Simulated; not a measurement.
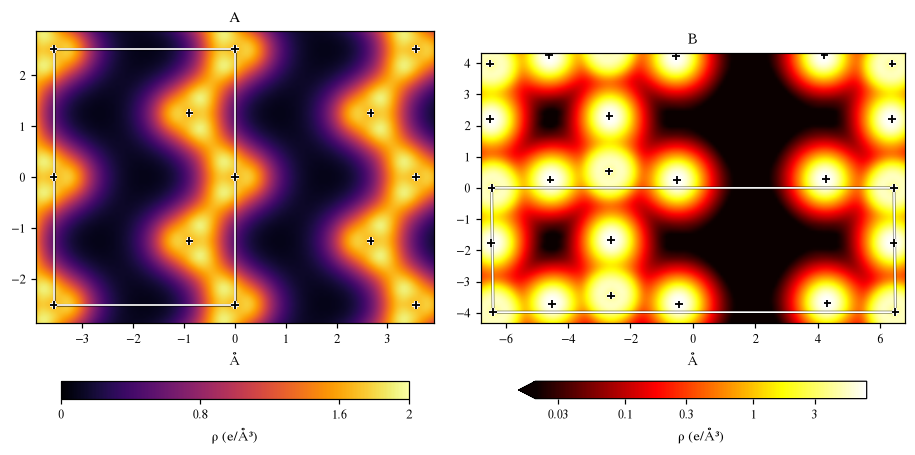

The valence electron density of 2 systems, each on a plane through atoms (crosses mark nuclei in the plane).

The calculation used an electronic-structure code, DFT r2SCAN, scalar-relativistic, plane waves, PAW.

System 1: C, the (110) plane of the conventional cell. Space group Fd-3m.

System 2: Nb2O5, the (010) plane of the conventional cell. Space group C2/m; a cell that goes back to a database of computed crystals (as listed there, or changed since), not necessarily the ambient phase.

```yaml
crystal:
  lattice:
    - [12.89494, 0.00000, 0.01538]
    - [0.00000, 3.82386, 0.00000]
    - [-0.05359, 0.00000, 3.98238]
  atoms:
    - { symbol: Nb, position: [0.35365, 0.50000, 0.93349] }
    - { symbol: Nb, position: [0.85365, 0.00000, 0.93349] }
    - { symbol: Nb, position: [0.14635, 0.00000, 0.06651] }
    - { symbol: Nb, position: [0.64635, 0.50000, 0.06651] }
    - { symbol: O, position: [0.35121, 0.50000, 0.48794] }
    - { symbol: O, position: [0.85121, 0.00000, 0.48794] }
    - { symbol: O, position: [0.14879, 0.00000, 0.51206] }
    - { symbol: O, position: [0.64879, 0.50000, 0.51206] }
    - { symbol: O, position: [0.00000, 0.00000, 0.00000] }
    - { symbol: O, position: [0.50000, 0.50000, 0.00000] }
    - { symbol: O, position: [0.18479, 0.50000, 0.00397] }
    - { symbol: O, position: [0.68479, 0.00000, 0.00397] }
    - { symbol: O, position: [0.31521, 0.00000, 0.99603] }
    - { symbol: O, position: [0.81521, 0.50000, 0.99603] }
```

Which map belongs to which system?

Answer. Panel A is system 1, C: the plane holds C. C–C (1.54 Å): ρ at the midpoint is about 1.7 e/Å³. Panel B is system 2, Nb2O5: the plane holds Nb and O. Nb–O (1.77 Å): ρ is about 1.5 e/Å³ halfway.

Run times: of two timed runs behind this (r2SCAN cell relaxation; inputs of 2 to 7 atoms), the shorter took 18 s of wall time and the longer 79 s, on 1 to 2 threads of Arm Neoverse V2 or Intel Xeon at 2.5 GHz (Skylake/Cascade Lake). Launch command of the longer: `dft run input.yaml --threads 2 --pin off --max-ram 5120MiB --backend cpu --events-out ev --progress --plain --runs-dir out`. The hosts were shared with other jobs. The program was a development build.
